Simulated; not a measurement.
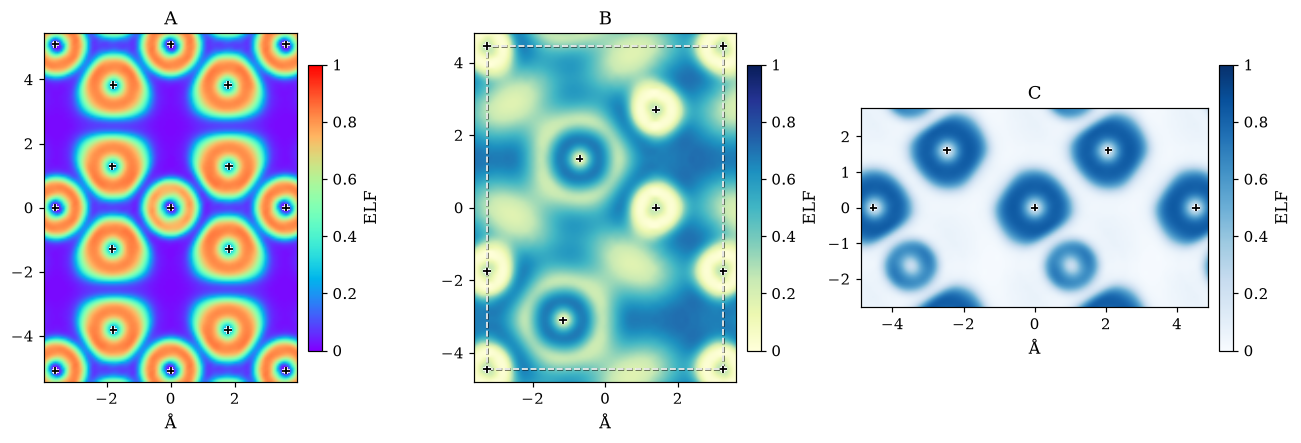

The electron localisation function of 3 systems, each on a plane through atoms (crosses mark nuclei in the plane).

Computed with DFT, PBE, plane-wave PAW, default files, scalar-relativistic.

System 1: TiO$_{2}$, the (010) plane of the conventional cell. Space group Pbcn; computed pressure about 6 GPa in this cell; computed without spin polarisation.

```
Ti O
1.0
     4.53180    0.00000    0.00000
     0.00000    5.50190    0.00000
     0.00000    0.00000    4.90630
Ti O
4 8
Direct
  0.00000 0.17040 0.25000
  0.50000 0.32960 0.75000
  0.00000 0.82960 0.75000
  0.50000 0.67040 0.25000
  0.27160 0.38140 0.41420
  0.22840 0.11860 0.91420
  0.77160 0.11860 0.58580
  0.72840 0.38140 0.08580
  0.72840 0.61860 0.58580
  0.77160 0.88140 0.08580
  0.22840 0.88140 0.41420
  0.27160 0.61860 0.91420
```

System 2: Al$_{6}$Ru, the (100) plane of the conventional cell. Space group Cmcm; a structure from a database of computed crystals, not necessarily the ambient phase; computed pressure about 3 GPa in this cell; computed without spin polarisation.

```
Al Ru
1.0
     7.45954    0.00000    0.00000
     0.00000    6.52026    0.00000
     0.00000    0.00000    8.91300
Al Ru
24 4
Cartesian
  2.3797 0.0000 0.0000
  6.1094 3.2601 0.0000
  1.3501 3.2601 4.4565
  5.0799 0.0000 4.4565
  1.3501 3.2601 0.0000
  5.0799 0.0000 0.0000
  2.3797 0.0000 4.4565
  6.1094 3.2601 4.4565
  0.0000 0.9311 0.8771
  3.7298 4.1912 0.8771
  0.0000 5.5892 5.3336
  3.7298 2.3290 5.3336
  0.0000 0.9311 3.5794
  3.7298 4.1912 3.5794
  0.0000 5.5892 8.0359
  3.7298 2.3290 8.0359
  2.3806 1.9436 2.2283
  6.1104 5.2038 2.2283
  1.3491 1.3165 6.6848
  5.0789 4.5766 6.6848
  1.3491 5.2038 2.2283
  5.0789 1.9436 2.2283
  2.3806 4.5766 6.6848
  6.1104 1.3165 6.6848
  0.0000 3.0317 2.2283
  3.7298 6.2919 2.2283
  0.0000 3.4885 6.6848
  3.7298 0.2284 6.6848
```

System 3: Zr$_{7}$ScO$_{16}$ (cell with a defect), the (011̄) plane of the calculation cell. Computed pressure about 4 GPa in this cell; the program warned that a starting moment wasn't kept; spin-polarised, but the moments vanished.

```yaml
crystal:
  lattice:
    - [0.00000, 5.09015, 5.09015]
    - [5.09015, 0.00000, 5.09015]
    - [5.09015, 5.09015, 0.00000]
  atoms:
    - { symbol: Sc, position: [0.00000, 0.00000, 0.00000] }
    - { symbol: Zr, position: [0.00000, 0.00000, 0.50000] }
    - { symbol: Zr, position: [0.00000, 0.50000, 0.00000] }
    - { symbol: Zr, position: [0.00000, 0.50000, 0.50000] }
    - { symbol: Zr, position: [0.50000, 0.00000, 0.00000] }
    - { symbol: Zr, position: [0.50000, 0.00000, 0.50000] }
    - { symbol: Zr, position: [0.50000, 0.50000, 0.00000] }
    - { symbol: Zr, position: [0.50000, 0.50000, 0.50000] }
    - { symbol: O, position: [0.12644, 0.12644, 0.12644] }
    - { symbol: O, position: [0.12644, 0.12644, 0.62067] }
    - { symbol: O, position: [0.12644, 0.62067, 0.12644] }
    - { symbol: O, position: [0.12709, 0.62430, 0.62430] }
    - { symbol: O, position: [0.62067, 0.12644, 0.12644] }
    - { symbol: O, position: [0.62430, 0.12709, 0.62430] }
    - { symbol: O, position: [0.62430, 0.62430, 0.12709] }
    - { symbol: O, position: [0.62430, 0.62430, 0.62430] }
    - { symbol: O, position: [0.37570, 0.37570, 0.37570] }
    - { symbol: O, position: [0.37570, 0.37570, 0.87291] }
    - { symbol: O, position: [0.37570, 0.87291, 0.37570] }
    - { symbol: O, position: [0.37933, 0.87356, 0.87356] }
    - { symbol: O, position: [0.87291, 0.37570, 0.37570] }
    - { symbol: O, position: [0.87356, 0.37933, 0.87356] }
    - { symbol: O, position: [0.87356, 0.87356, 0.37933] }
    - { symbol: O, position: [0.87356, 0.87356, 0.87356] }
```

Question: Match each panel to its system.

Answer: Panel A is system 3, Zr$_{7}$ScO$_{16}$: the plane holds Sc, Zr and O. Zr–O (2.19 Å): the ELF peaks at about 0.85 in the valence shell of O, 0.6 Å from its nucleus, and drops to about 0.20 between the two atoms (no localised pair shows between them). Panel B is system 2, Al$_{6}$Ru: the plane holds Al and Ru. Al–Ru (2.50 Å): the ELF is about 0.45 at the midpoint. Panel C is system 1, TiO$_{2}$: the plane holds O.

Run times: 3 timed runs behind this (inputs of 12 to 24 atoms) took 16 to 80 s of wall time each, on one thread of Arm Neoverse V2 or Intel Xeon 6975P-C (Granite Rapids), where recorded. Launch command of the longest: `dft run input.yaml --threads 1 --pin off --max-ram 3072MiB --backend cpu --events-out ev --progress --plain --runs-dir out`. Some hosts were shared with other jobs. The program was a development build.
